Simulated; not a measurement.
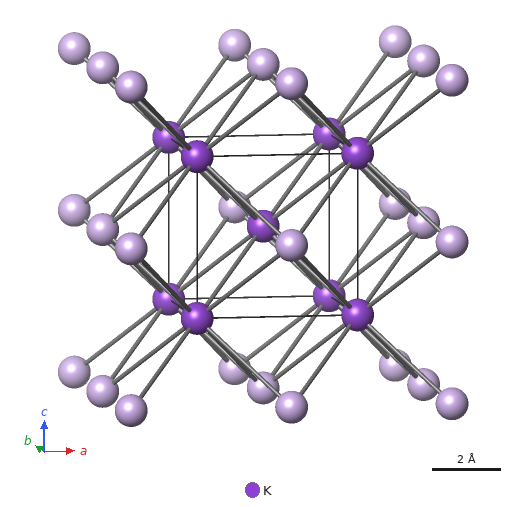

Crystal structure, ball-and-stick style, seen slightly off an axis. Lines trace the edges of the conventional unit cell. Atoms outside the box are added where they are bonded to one inside, in fainter colours.

Pairs joined by sticks: K–K up to 4.67 Å (cut-off distances).

**How many atoms are there in one cell?**

2 (potassium), counting shared atoms by their share.

**To which lattice type does it belong?**

Body-centred cubic.

**Which space group does it belong to?**

Im-3m (No. 229), with K on 2a.

**To which atoms is each K bonded?**

Each K has eight K in a cubic arrangement at about 4.2 Å.

**Describe the bonded network.**

The bonds build a three-dimensional framework.

Starting structure: a measured structure from the Crystallography Open Database. The cell was then strained or its atoms displaced on purpose. It was the input of a calculation with the program.

Run time: the LDA single point behind this took 1.4 s of wall time on one thread (processor not recorded). The command was `dft run input.yaml --threads 1 --pin off --max-ram 1228MiB --backend cpu --events-out ev --progress --plain --runs-dir out`. The program was a development build.
